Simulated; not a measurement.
System: BaLaMgTaO$_{6}$.

Space group F-43m. Spin-orbit coupling, left out here, splits and shifts the levels of such heavy elements, by tenths of an eV up to several eV. The cell comes from a database of computed structures, not from a measurement.

```
CELL_PARAMETERS angstrom
8.12541 0.00000 0.00000
0.00000 0.00000 -8.12541
0.00000 8.12541 0.00000
ATOMIC_POSITIONS crystal
Ba 0.25000 0.75000 0.25000
Ba 0.75000 0.75000 0.75000
Ba 0.75000 0.25000 0.25000
Ba 0.25000 0.25000 0.75000
La 0.75000 0.75000 0.25000
La 0.25000 0.75000 0.75000
La 0.25000 0.25000 0.25000
La 0.75000 0.25000 0.75000
Mg 0.50000 0.50000 0.00000
Mg 0.00000 0.50000 0.50000
Mg 0.00000 0.00000 0.00000
Mg 0.50000 0.00000 0.50000
Ta 0.00000 0.50000 0.00000
Ta 0.50000 0.50000 0.50000
Ta 0.50000 0.00000 0.00000
Ta 0.00000 0.00000 0.50000
O 0.75446 0.50000 0.00000
O 0.25446 0.50000 0.50000
O 0.25446 0.00000 0.00000
O 0.75446 0.00000 0.50000
O 0.00000 0.50000 0.24553
O 0.50000 0.50000 0.74554
O 0.50000 0.00000 0.24553
O 0.00000 0.00000 0.74554
O 0.00000 0.74554 0.00000
O 0.50000 0.74554 0.50000
O 0.50000 0.24554 0.00000
O 0.00000 0.24554 0.50000
O 0.50000 0.75447 0.00000
O 0.00000 0.75447 0.50000
O 0.00000 0.25447 0.00000
O 0.50000 0.25447 0.50000
O 0.50000 0.50000 0.25446
O 0.00000 0.50000 0.75446
O 0.00000 0.00000 0.25446
O 0.50000 0.00000 0.75446
O 0.24553 0.50000 0.00000
O 0.74554 0.50000 0.50000
O 0.74554 0.00000 0.00000
O 0.24553 0.00000 0.50000
```

All numbers below come from DFT PBE, scalar-relativistic, plane waves, PAW.

Q: What makes up the frontier states of this crystal?

A: It is gapped, with a Kohn–Sham gap of 3.0 eV at the computed k-points.
The top of the valence band: O 2p (over 95 %) by Löwdin projection on a minimal orbital set; in space O about 95 %, Ba little, La little, Ta little and Mg little.
The bottom of the conduction band: La 4f (over 95 %) (semilocal functionals place f levels too near the Fermi level) by Löwdin projection on a minimal orbital set; in space La about 95 %, O little, Ta little, Ba little and Mg little.

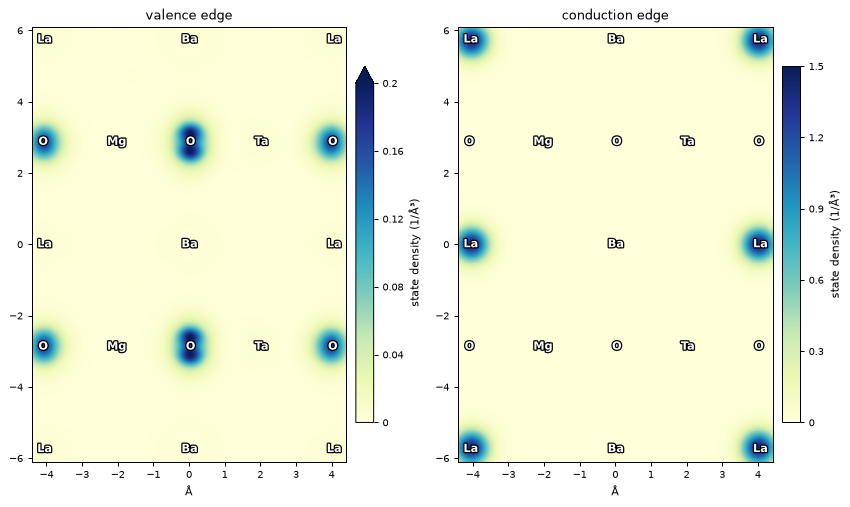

Computed densities of these states (windows −0.6 to 0.0 eV and +3.01 to +3.50 eV about the valence-band maximum) on the (011) plane of the conventional cell.

In a PAW calculation such maps are meaningful between the atoms, not at the nuclei.

Cost of the run: 15 s on 2 threads of Intel(R) Xeon(R) Platinum 8259CL CPU @ 2.50GHz (Skylake/Cascade Lake) (shared host), peak memory 0.61 GiB.
